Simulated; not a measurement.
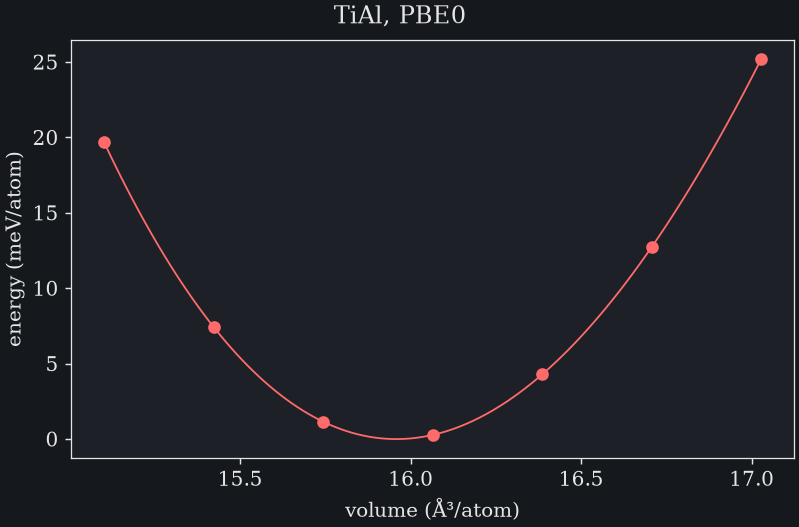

The plot gives the computed energy against volume for TiAl, space group Pm-3m (No. 221).

Structure:
```
CELL_PARAMETERS angstrom
3.17906 0.00000 0.00000
0.00000 3.17906 0.00000
0.00000 0.00000 3.17906
ATOMIC_POSITIONS crystal
Ti 0.00000 0.00000 0.00000
Al 0.50000 0.50000 0.50000
```

Calculation: plane-wave DFT, no spin polarisation; energies at scaled volumes of the given cell, shape and fractions fixed, counted from the fit's minimum, third-order Birch-Murnaghan fit. Level: PBE0.

```csv
setting,value
k mesh,4×4×4
occupations,Fermi–Dirac
smearing width,0.05 eV
potentials,built-in PAW
wave cutoff,420 eV
density cutoff,1680 eV
```

This calculation gives: equilibrium volume 15.96 Å³/atom and bulk modulus 125 GPa.

Now the level changes from PBE0 to r2SCAN. The second calculation uses wave cutoff 500.0 eV and k mesh 8×8×8. What happens?

The equilibrium volume hardly changes (15.96 and 15.97 Å³/atom) and the bulk modulus falls from 125 to 120 GPa (−4.0 %).

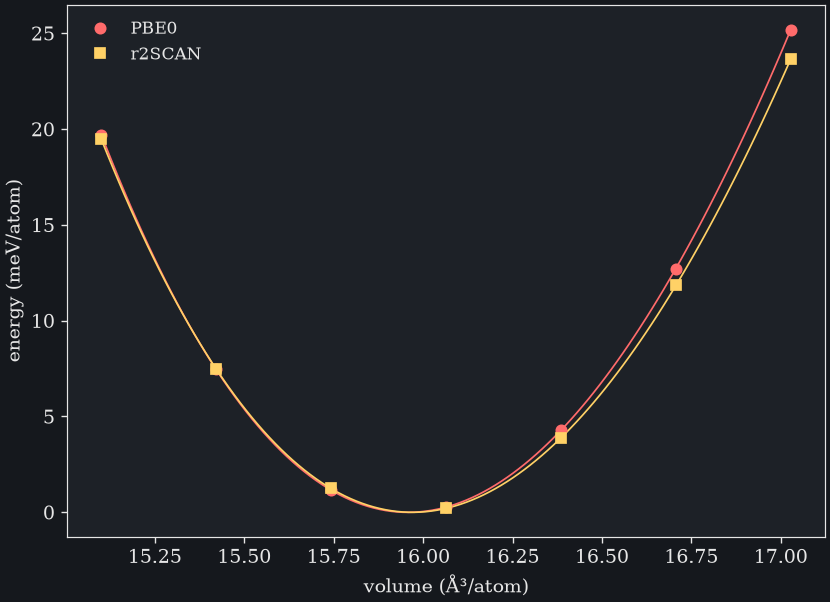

The two results together.

For PBE0, limits of the calculation: coarse k mesh.

V0 and the bulk modulus come from third-order Birch–Murnaghan fits.

Timing: 16 timed runs behind this (inputs of 2 atoms) took 2.2 s to 2.4 min of wall time each (median 16 s), on 2 threads of Arm Neoverse N1 or Intel Xeon at 2.5 GHz (Skylake/Cascade Lake). Of these: r2SCAN single point (7 runs), 2.2 to 2.6 s each; PBE0 equation of state, 2.4 min. This isn't a like-for-like benchmark. The hosts were shared, so the times are rough. The program was a development build.
